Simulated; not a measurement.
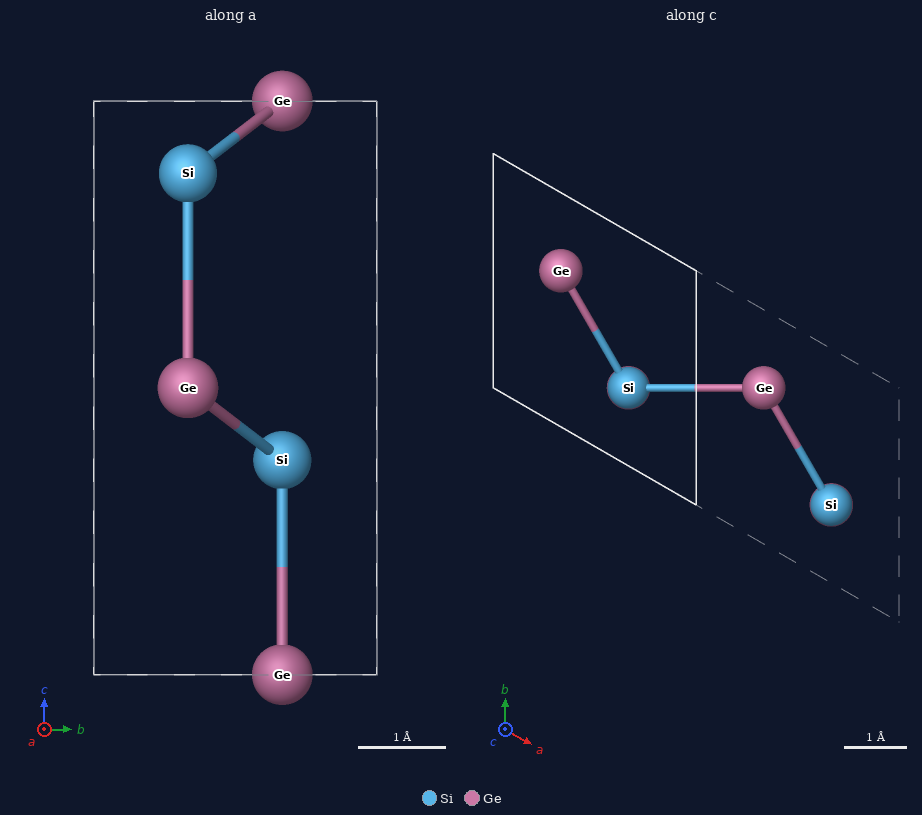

The structure above is drawn in ball-and-stick style and viewed along the a axis and along the c axis. Shown are 2×1×1 repeats of the conventional unit cell, one of them outlined in solid lines.

SiGe, space group P6_3mc (No. 186), a = 3.79 Å, b = 3.79 Å, c = 6.65 Å, α = 90.00°, β = 90.00°, γ = 120.00°.

Method used: unnamed code, DFT r2SCAN, scalar-relativistic, plane waves, PAW. It ran with a basis cut at 500 eV, a 12×12×4 mesh of k-points, Gaussian smearing of 0.05 eV, no spin polarisation.

**Does it come out as a metal, or with a gap?**

A semiconductor at this level, with a gap of 0.73 eV on the k-mesh (the true edges may lie between mesh points, so the gap can be somewhat smaller).

**How far is the cell from zero pressure?**

The computed pressure is 3.3 GPa (compressed: it would expand). The stress isn't hydrostatic: its largest component is 7.7 GPa in size.

Its origin is a structure listed in the Materials Project. The cell was then strained or its atoms displaced on purpose. It was run through an electronic-structure code as a DFT input.

Run time: the r2SCAN single point behind this (4 atoms in its input) took 8.6 s on 2 threads of Arm Neoverse V2, with a peak memory of 0.52 GiB. Launch command: `dft run input.yaml --threads 2 --pin off --max-ram 5120MiB --backend cpu --events-out ev --progress --plain --runs-dir out`. The host was shared, so the time is rough. The program was a development build.
